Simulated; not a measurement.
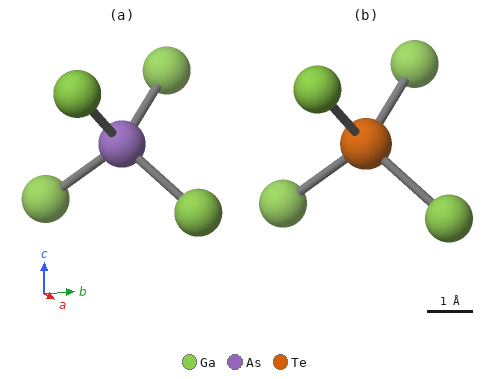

Left: perfect GaAs. Right: the same region with one point defect, after relaxing the atoms in a supercell of 32 sites. Style: ball-and-stick. Shown: the atoms within 3.8 Å of one point, slightly off an axis.

Computed with DFT LDA, scalar-relativistic, plane waves, PAW. Settings: plane-wave cutoff 420 eV; k-point mesh 3 × 3 × 3; occupations gaussian; smearing width 0.02 eV; no spin polarisation. The cell is small and the k-mesh coarse, so the numbers are rough. A uniform background neutralises the charged cell. The axes drawn are those of the host's conventional cell.

**Which defect is it?**

An arsenic atom is replaced by tellurium.

The charge state of the cell is +1.

**What does the relaxation do around it?**

In the host the As atom has 4 Ga at 2.43 Å; the Te atom ends with 4 Ga at 2.64 Å. Of the host's atoms, a gallium atom moves furthest from its site, by 0.21 Å.

Wall-clock times with 32 atoms in the input, where recorded: LDA single point, 29 s; LDA relaxation, 8.7 min. They ran on 4 threads of Intel Xeon at 2.7 GHz. Each time covers all that its run computed. The machines were shared with other jobs. The program was a development build.
